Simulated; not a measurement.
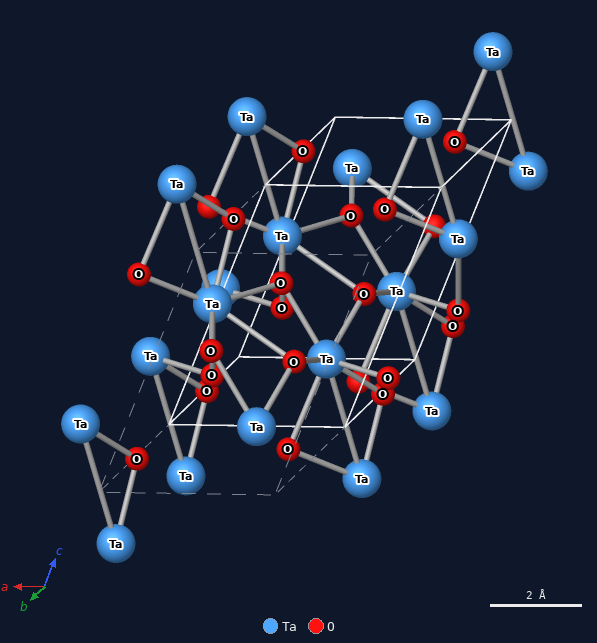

We look at a ball-and-stick model of the crystal from a general direction. The picture spans 1×2×1 cells, one simulation cell being drawn with solid lines. Every bond is drawn to its end, so some atoms lie outside the box.

Input used:
```yaml
crystal:
  lattice:
    - [3.0794961462, -2.5535491865, -0.0106998013]
    - [3.0838246819, 2.5587542812, 0.0268893306]
    - [-2.8019970525, 0.0348778583, 5.0692176476]
  atoms:
    - { symbol: Ta, position: [0.2273622546, 0.127982107, 0.3180122288] }
    - { symbol: Ta, position: [0.8422728264, 0.7711524503, 0.7231845547] }
    - { symbol: O, position: [0.6273735692, 0.2389216795, 0.6609091976] }
    - { symbol: O, position: [0.2399846369, 0.1171942794, 0.9385622286] }
    - { symbol: O, position: [0.2538762598, 0.7475256453, 0.4818245472] }
    - { symbol: O, position: [0.9233757355, 0.7393059497, 0.0667145057] }
    - { symbol: O, position: [0.7767537177, 0.3669188888, 0.3107927373] }
basis:
  ecutwfc: 500
kpoints:
  mp_grid: { grid: [6, 6, 6] }
hamiltonian:
  xc: r2scan
scf:
  occupations: { method: gaussian, width: 0.05 }
output:
  forces: true
  stress: true
  eigenvalues: true
```
Run as:
```sh
dft run input.yaml --threads 2 --pin off --max-ram 5120MiB --backend cpu --events-out ev --progress --plain --runs-dir out
```

Run with an electronic-structure code, DFT r2SCAN, scalar-relativistic, plane waves, PAW and these settings: a cutoff energy of 500 eV, a 6×6×6 sampling of the Brillouin zone, Gaussian smearing of 0.05 eV, no spin polarisation.

Is it conducting or gapped at this level?

A semiconductor at this level, with a gap of 2.16 eV on the k-mesh (the true edges may lie between mesh points, so the gap can be somewhat smaller).

Which way would the volume go on relaxing?

The computed pressure is -10.3 GPa (stretched: it would shrink). The stress isn't hydrostatic: its largest component is 19.0 GPa in size.

The cell started as a structure listed in the Materials Project. The cell was then strained or its atoms displaced on purpose. It was the input of a calculation with the program.

At this level of theory the run's own cell isn't at rest (stretched, at -10 GPa and forces up to 4.1 eV/Å), so its distances can differ from those at equilibrium, the more so the softer the solid.

Run time: the r2SCAN single point behind this (7 atoms in its input) needed 15 s on 2 threads of Intel Xeon 6975P-C (Granite Rapids), with a peak memory of 0.68 GiB. The host was shared, so the time is rough. The program was a development build.
